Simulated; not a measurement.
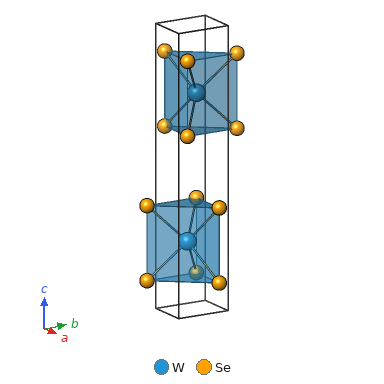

System: substitution (removed W, added Re) in WSe₂. The picture shows the cell.

Structure:
```
CELL_PARAMETERS angstrom
3.27900 0.00000 0.00000
-1.63950 2.83970 0.00000
0.00000 0.00000 12.79280
ATOMIC_POSITIONS crystal
W 0.66667 0.33333 0.25000
W 0.33333 0.66667 0.75000
Se 0.33333 0.66667 0.38170
Se 0.66667 0.33333 0.88160
Se 0.33333 0.66667 0.11840
Se 0.66667 0.33333 0.61830
```

How it was computed, with an electronic-structure code: charge states of a point defect in a periodic supercell, each relaxed, energies over the elements' standard states with the Fermi level at the host's valence band top, point-charge and potential alignment terms added, no band filling term, levels over that top; plane waves with PAW datasets; energies extrapolated to zero smearing. Level: PBE with D3(BJ), allowed.

host atoms in supercell 24; wave cutoff 420 eV; k mesh 3×3×2; occupations Gaussian; smearing width 0.01 eV; k shift (0, 0, 0.5) (mesh steps); start displacement 0.05 Å; defect kind substitution; removed element W; added element Re; defect place (0.6667, 0.3333, 0.25) (fraction of the host cell vector); host gap 0.872 eV; static dielectric xx yy zz (15.76, 15.76, 8.22).

Describe the result: the formation energy of each charge state against the Fermi level.

The stable charge changes at 0.62 eV (+1/0) above the valence band top. Of the charges run, the lowest is +1 at the valence band top, +1 at mid-gap and 0 at the conduction band bottom, 0.87 eV higher. With the Fermi level at mid-gap the formation energy is 1.3 eV against the elements' standard states.

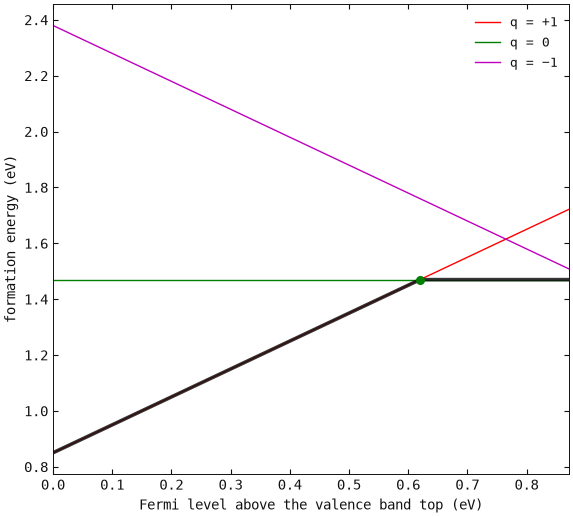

The thick line follows the lowest charge state; the axis spans the host's computed gap.

Limits of the calculation: a crossing between the sampled k points may be missed; charged cell in a neutralising background; coarse k mesh; fractional moment from partly filled bands; narrow smearing for a metal; odd k mesh can miss points on the zone edge; potential alignment in doubt; random start near the defect, other minima possible; small supercell; starting moments lost.

Wall times with 24 atoms in the input: PBE+D3(BJ) single point, 4.4 s; PBE+D3(BJ) relaxation (3 runs), 2.8 to 15 min each. They ran on 4 threads of Intel Xeon 6975P-C (Granite Rapids). Launch command: `dft run input.yaml --threads 4 --pin off --max-ram 10240MiB --backend cpu --events-out ev --progress --plain --runs-dir out`. Each time covers all that its run computed. The machines were shared, and the program was a development build.
